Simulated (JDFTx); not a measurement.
Single-point calculation of PtS₂

PtS₂ (3 atoms in the cell), computed with Kohn-Sham DFT of a periodic cell, PBE, PseudoDojo-SR-PBE-0.5-standard, no spin polarisation (JDFTx 1.7.0 (patched build)).

The structure derives from an entry of the Crystallography Open Database. It belongs to a series of runs on one base structure; here: atoms moved at random by about 0.05 A.

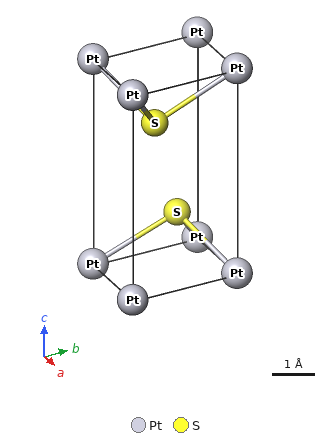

Figure 1. The structure (ball-and-stick view of the cell of the calculation, seen slightly off an axis).

### Input
```
lattice \
    6.6956776048    -3.3478388024     0.0000000000 \
    0.0000000000     5.7986269013     0.0000000000 \
    0.0000000000     0.0000000000     9.5219519968
coords-type Lattice
ion Pt    -0.0005740000    -0.0065100000     0.0100490000 1
ion S      0.6671830000     0.3310740000     0.7716870000 1
ion S      0.3350640000     0.6714820000     0.2343540000 1

ion-species pseudo/Pt.upf
ion-species pseudo/S.upf
elec-cutoff 42 336
elec-ex-corr gga-PBE
kpoint-folding 9 9 5
elec-smearing Fermi 0.0018374661
elec-n-bands 22
electronic-SCF nIterations 100 energyDiffThreshold 1e-09
electronic-minimize nIterations 30 energyDiffThreshold 1e-7
converge-empty-states yes
forces-output-coords Cartesian

dump-name run.$VAR
dump End Ecomponents EigStats BandEigs Kpoints Forces Stress ElecDensity Dtot KEdensity
```

Run as:
```bash
jdftx -c 1 -i PtS2.in -o PtS2.out
```

### What the program printed
```
*************** JDFTx 1.7.0 (patched build) ***************

Input parsed successfully to the following command list (including defaults):
[... the input with its defaults ...]

---------- Setting up symmetries ----------

Found 24 point-group symmetries of the bravais lattice
Found 1 space-group symmetries with basis
Applied RMS atom displacement 0 bohrs to make symmetries exact.

---------- Initializing the Grid ----------
R =
[      6.69568     -3.34784            0  ]
[            0      5.79863            0  ]
[            0            0      9.52195  ]
unit cell volume = 369.697
G =
[   0.938394   0.541782         -0  ]
[          0    1.08356          0  ]
[          0         -0   0.659863  ]
Minimum fftbox size, Smin = [  56  56  80  ]
Chosen fftbox size, S = [  56  56  80  ]

---------- Initializing tighter grid for wavefunction operations ----------
R =
[      6.69568     -3.34784            0  ]
[            0      5.79863            0  ]
[            0            0      9.52195  ]
unit cell volume = 369.697
G =
[   0.938394   0.541782         -0  ]
[          0    1.08356          0  ]
[          0         -0   0.659863  ]
Minimum fftbox size, Smin = [  40  40  56  ]
Chosen fftbox size, S = [  40  40  56  ]

---------- Exchange Correlation functional ----------
Initalized PBE GGA exchange.
Initalized PBE GGA correlation.

---------- Setting up pseudopotentials ----------
Width of ionic core gaussian charges (only for fluid interactions / plotting) set to 0

Reading pseudopotential file 'pseudo/Pt.upf':
  'Pt' pseudopotential, 'PBE' functional
  Generated using ONCVPSP code by D. R. Hamann
  18 valence electrons, 4 orbitals, 8 projectors, 1001 radial grid points, with lMax = 3
    5S    l: 0   occupation:  2.0   eigenvalue: -3.741794
    5P    l: 1   occupation:  6.0   eigenvalue: -2.058655
    5D    l: 2   occupation:  9.0   eigenvalue: -0.225689
    6S    l: 0   occupation:  1.0   eigenvalue: -0.207978
  Core radius for overlap checks: 1.88 bohrs.

Reading pseudopotential file 'pseudo/S.upf':
  'S' pseudopotential, 'PBE' functional
  Generated using ONCVPSP code by D. R. Hamann
  6 valence electrons, 2 orbitals, 6 projectors, 1001 radial grid points, with lMax = 2
    3S    l: 0   occupation:  2.0   eigenvalue: -0.634163
    3P    l: 1   occupation:  4.0   eigenvalue: -0.257567
  Core radius for overlap checks: 1.43 bohrs.

Initialized 2 species with 3 total atoms.

Folded 1 k-points by 9x9x5 to 405 k-points.

---------- Setting up k-points, bands, fillings ----------
Adding inversion symmetry to k-mesh for non-inversion-symmetric unit cell.
Reduced to 203 k-points under symmetry.
Computing the number of bands and number of electrons
Calculating initial fillings.
nElectrons:  30.000000   nBands: 22   nStates: 203

----- Setting up reduced wavefunction bases (one per k-point) -----
average nbasis = 4805.484 , ideal nbasis = 4806.330

---------- Setting up ewald sum ----------
Optimum gaussian width for ewald sums = 2.384177 bohr.
Real space sum over 1089 unit cells with max indices [  5  5  4  ]
Reciprocal space sum over 2873 terms with max indices [  6  6  8  ]

---------- Allocating electronic variables ----------
Initializing wave functions:  linear combination of atomic orbitals
Note: number of bands (22) exceeds available atomic orbitals (18)
Pt pseudo-atom occupations:   s ( 2 0 )  p ( 6 )  d ( 10 )
S pseudo-atom occupations:   s ( 2 )  p ( 4 )
	FillingsUpdate:  mu: +0.482704097  nElectrons: 30.000000
LCAOMinimize: Iter:   0  F: -140.7388268921777694  |grad|_K:  6.633e-03  alpha:  1.000e+00
	FillingsUpdate:  mu: +0.556461346  nElectrons: 30.000000
LCAOMinimize: Iter:   1  F: -141.3755507796706752  |grad|_K:  3.352e-03  alpha:  4.412e-01  linmin:  1.843e-01  cgtest: -9.219e-01
LCAOMinimize: 	Bad step direction: g.d > 0.
[... 16 lines of inner loops ...]
LCAOMinimize: Iter:   8  F: -141.5589883934801776  |grad|_K:  1.899e-06  alpha:  3.432e-01  linmin:  8.106e-05  cgtest: -1.172e-03
	FillingsUpdate:  mu: +0.433209808  nElectrons: 30.000000
LCAOMinimize: Iter:   9  F: -141.5589884819457893  |grad|_K:  8.041e-07  alpha:  4.993e-01  linmin:  3.472e-04  cgtest:  2.146e-04
LCAOMinimize: Converged (|Delta F|<1.000000e-06 for 2 iters).

-------- Electronic minimization -----------
Will mix electronic density at each iteration.
	FillingsUpdate:  mu: +0.433209808  nElectrons: 30.000000
	FillingsUpdate:  mu: +0.420484798  nElectrons: 30.000000
SCF: Cycle:  0   F: -141.673187678116363   dF: -1.142e-01   |Residual|: 1.341e-01   |deigs|: 1.376e-01
	FillingsUpdate:  mu: +0.421216053  nElectrons: 30.000000
SCF: Cycle:  1   F: -141.716295066903854   dF: -4.311e-02   |Residual|: 6.784e-02   |deigs|: 1.159e-02
	FillingsUpdate:  mu: +0.420427016  nElectrons: 30.000000
SCF: Cycle:  2   F: -141.722280880214470   dF: -5.986e-03   |Residual|: 2.334e-02   |deigs|: 6.222e-03
	FillingsUpdate:  mu: +0.421358757  nElectrons: 30.000000
SCF: Cycle:  3   F: -141.723346526972307   dF: -1.066e-03   |Residual|: 1.198e-02   |deigs|: 3.464e-03
	FillingsUpdate:  mu: +0.422186556  nElectrons: 30.000000
SCF: Cycle:  4   F: -141.723351208402335   dF: -4.681e-06   |Residual|: 3.248e-03   |deigs|: 8.875e-04
	FillingsUpdate:  mu: +0.422228538  nElectrons: 30.000000
SCF: Cycle:  5   F: -141.723375510725162   dF: -2.430e-05   |Residual|: 1.048e-03   |deigs|: 2.231e-04
	FillingsUpdate:  mu: +0.422368456  nElectrons: 30.000000
SCF: Cycle:  6   F: -141.723377052259735   dF: -1.542e-06   |Residual|: 4.436e-04   |deigs|: 1.397e-04
	FillingsUpdate:  mu: +0.422393925  nElectrons: 30.000000
SCF: Cycle:  7   F: -141.723377415559810   dF: -3.633e-07   |Residual|: 1.509e-04   |deigs|: 4.962e-05
	FillingsUpdate:  mu: +0.422403816  nElectrons: 30.000000
SCF: Cycle:  8   F: -141.723377533500297   dF: -1.179e-07   |Residual|: 4.151e-05   |deigs|: 2.533e-05
	FillingsUpdate:  mu: +0.422404729  nElectrons: 30.000000
SCF: Cycle:  9   F: -141.723377580897449   dF: -4.740e-08   |Residual|: 2.660e-05   |deigs|: 2.243e-05
	FillingsUpdate:  mu: +0.422402140  nElectrons: 30.000000
SCF: Cycle: 10   F: -141.723377599396002   dF: -1.850e-08   |Residual|: 2.160e-05   |deigs|: 1.626e-05
	FillingsUpdate:  mu: +0.422402307  nElectrons: 30.000000
SCF: Cycle: 11   F: -141.723377607783419   dF: -8.387e-09   |Residual|: 9.354e-06   |deigs|: 1.683e-05
	FillingsUpdate:  mu: +0.422402847  nElectrons: 30.000000
SCF: Cycle: 12   F: -141.723377611158611   dF: -3.375e-09   |Residual|: 2.557e-06   |deigs|: 1.119e-05
	FillingsUpdate:  mu: +0.422402697  nElectrons: 30.000000
SCF: Cycle: 13   F: -141.723377612719389   dF: -1.561e-09   |Residual|: 1.524e-06   |deigs|: 1.120e-05
	FillingsUpdate:  mu: +0.422402651  nElectrons: 30.000000
SCF: Cycle: 14   F: -141.723377613319371   dF: -6.000e-10   |Residual|: 7.239e-07   |deigs|: 7.396e-06
	FillingsUpdate:  mu: +0.422402646  nElectrons: 30.000000
SCF: Cycle: 15   F: -141.723377613644374   dF: -3.250e-10   |Residual|: 2.538e-07   |deigs|: 1.351e-05
SCF: Converged (|Delta E|<1.000000e-09 for 2 iters).

Setting wave functions to eigenvectors of Hamiltonian
Converging empty states (this may take a while): |deigs|: 2.142e-04

# Stress tensor in Cartesian coordinates [Eh/a0^3]:
[ -0.000366034   8.1343e-06 -1.31597e-05  ]
[   8.1343e-06 -0.000326713  3.04741e-05  ]
[ -1.31597e-05  3.04741e-05 -0.000289001  ]

# Ionic positions in lattice coordinates:
ion Pt  -0.000574000000000  -0.006510000000000   0.010049000000000 1
ion S   0.667183000000000   0.331074000000000   0.771687000000000 1
ion S   0.335064000000000   0.671482000000000   0.234354000000000 1

# Forces in Cartesian coordinates:
force Pt  -0.003248526209736   0.009241839275626  -0.014316311134650 1
force S   0.000399239223853  -0.001729249423507  -0.011190740243314 1
force S   0.002846362361094  -0.007510659039309   0.025508922064189 1

# Energy components:
   Eewald =      -89.8080711789542789
       EH =       44.2317708151365068
     Eloc =     -133.0199935369316506
      Enl =       11.0237892346495290
      Exc =      -30.0860604265666076
 Exc_core =       10.9107020278776456
       KE =       45.0244857241805576
-------------------------------------
     Etot =     -141.7233773406082946
       TS =        0.0000002730360719
-------------------------------------
        F =     -141.7233776136443737

IonicMinimize: Iter:   0  F: -141.723377613644374  |grad|_K:  1.128e-02
IonicMinimize: None of the convergence criteria satisfied after 0 iterations.

#--- Lowdin population analysis ---
# oxidation-state Pt +0.673
# oxidation-state S -0.234 -0.201

Dumping 'run.eigStats' ...
	eMin: -3.255306 at state 2 ( [ +0.000000 +0.000000 +0.400000 ] spin 0 )
	HOMO: +0.405898 at state 104 ( [ +0.222222 -0.222222 +0.200000 ] spin 0 )
	mu  : +0.422403
	LUMO: +0.438678 at state 128 ( [ +0.333333 +0.333333 +0.000000 ] spin 0 )
	eMax: +0.849800 at state 0 ( [ +0.000000 +0.000000 +0.000000 ] spin 0 )
	HOMO-LUMO gap: +0.032780
	Optical gap  : +0.037563 at state 9 ( [ +0.000000 +0.222222 +0.200000 ] spin 0 )
Done!
```

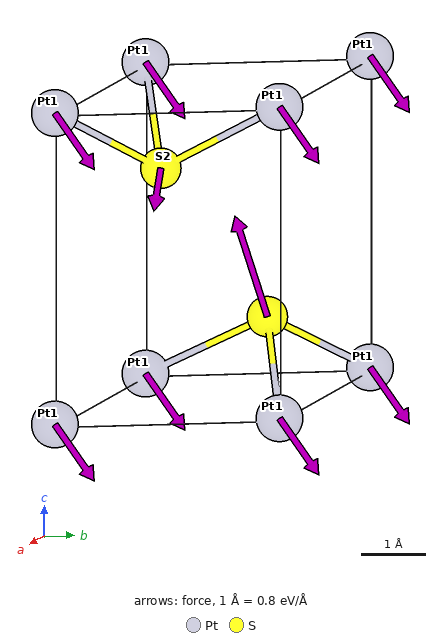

Figure 2. Forces on the atoms as pink arrows (ball-and-stick view of the cell of the calculation, seen slightly off an axis; atoms are numbered from 1 in the order of the input). The largest act on S3 (1.38 eV/Å); Pt1 (0.89 eV/Å); S2 (0.58 eV/Å). The geometry is not a stationary point of this energy.

### Key numbers

- outcome: converged
- space group (tolerance 0.01 Å): P1 (1)
- electrons treated: 30
- free energy: −3856.4896 eV
- gap on the k-point mesh: 0.89 eV
- pressure: 9.63 GPa
- largest force (length of the vector): 1.375 eV/Å
- hardware: 1 thread of Arm Neoverse V1, 24 GiB of memory available, shared host
- wall time: 21 min
- peak memory: 1.4 GiB

### Notes

Spin–orbit coupling is left out, which matters for Pt. The cell is under a pressure of 9.6 GPa at this level, so it is not at its volume of zero pressure.
